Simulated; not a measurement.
System: MnSe, space group Fm-3m (No. 225).

Starting cell:
```xyz
2
Lattice="0.0000 2.7240 2.7240 2.7240 0.0000 2.7240 2.7240 2.7240 0.0000" Properties=species:S:1:pos:R:3 pbc="T T T"
Mn    0.0000    0.0000    0.0000
Se    2.7240    2.7240    2.7240
```

Calculation: homogeneous strain of a crystal along one Voigt pattern with engineering shear, fractional coordinates fixed, by plane-wave density functional theory with PAW datasets, free energies less that of the undisturbed cell, pressure positive in compression; scalar-relativistic. Level: PBEsol, collinear spin.

| setting | value |
| --- | --- |
| wave cutoff | 420 eV |
| k mesh | 16×16×16 |
| occupations | Gaussian |
| smearing width | 0.15 eV |
| k shift | (0, 0, 0) (mesh steps) |
| start | as given |
| strain pattern | (0, 0, 0, 0, 1, 0) (xx yy zz yz xz xy with engineering shear) |

The points at strain −0.015, −0.005, 0.01 and 0.02 follow from computed ones by symmetry.

Describe the result: the energy change, tensile stress summed over the strain pattern, pressure and total moment against strain. The strain takes the values −0.0200, −0.0150, −0.0100, −0.0050, 0.0000, 0.0025, 0.0050, 0.0075, 0.0100, 0.0125, 0.0150, 0.0175, 0.0200.

The energy change is 0.71 meV/atom at strain −0.0200 and 0.71 meV/atom at 0.0200; the lowest computed point is at strain 0.0000 (0.00 meV/atom). The tensile stress summed over the strain pattern rises from −0.616 GPa at strain −0.0200 to 0.616 GPa at 0.0200, and changes sign near 0.0000. The pressure stays at about −5.619 GPa. The total moment stays at about 4.682 μB/cell.

| strain | energy change (meV/atom) | tensile stress summed over the strain pattern (GPa) | pressure (GPa) | total moment (μB/cell) |
| --- | --- | --- | --- | --- |
| −0.0200 | 0.71 | −0.616 | −5.620 | 4.681 |
| −0.0150 | 0.40 | −0.462 | −5.619 | 4.682 |
| −0.0100 | 0.18 | −0.308 | −5.619 | 4.682 |
| −0.0050 | 0.04 | −0.154 | −5.618 | 4.682 |
| 0.0000 | 0.00 | 0.000 | −5.618 | 4.682 |
| 0.0025 | 0.01 | 0.077 | −5.618 | 4.682 |
| 0.0050 | 0.04 | 0.154 | −5.618 | 4.682 |
| 0.0075 | 0.10 | 0.231 | −5.618 | 4.682 |
| 0.0100 | 0.18 | 0.308 | −5.619 | 4.682 |
| 0.0125 | 0.28 | 0.385 | −5.619 | 4.682 |
| 0.0150 | 0.40 | 0.462 | −5.619 | 4.682 |
| 0.0175 | 0.54 | 0.539 | −5.620 | 4.682 |
| 0.0200 | 0.71 | 0.616 | −5.620 | 4.681 |

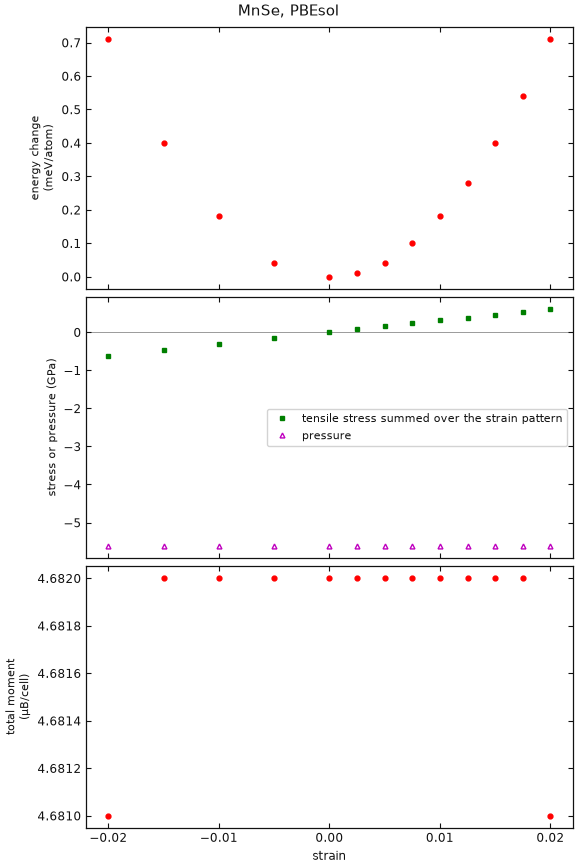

Note: reference crystal is not relaxed; state may not be the lowest.

Cost: 9 of the runs behind this (PBEsol single point; inputs of 2 atoms) took 21 to 92 s of wall time each (median 86 s), on one thread of Arm Neoverse V1. Launch command: `dft run input.yaml --threads 1 --pin off --max-ram 2560MiB --backend cpu --events-out ev --progress --plain --runs-dir out`. The hosts were shared, and the program was a development build.
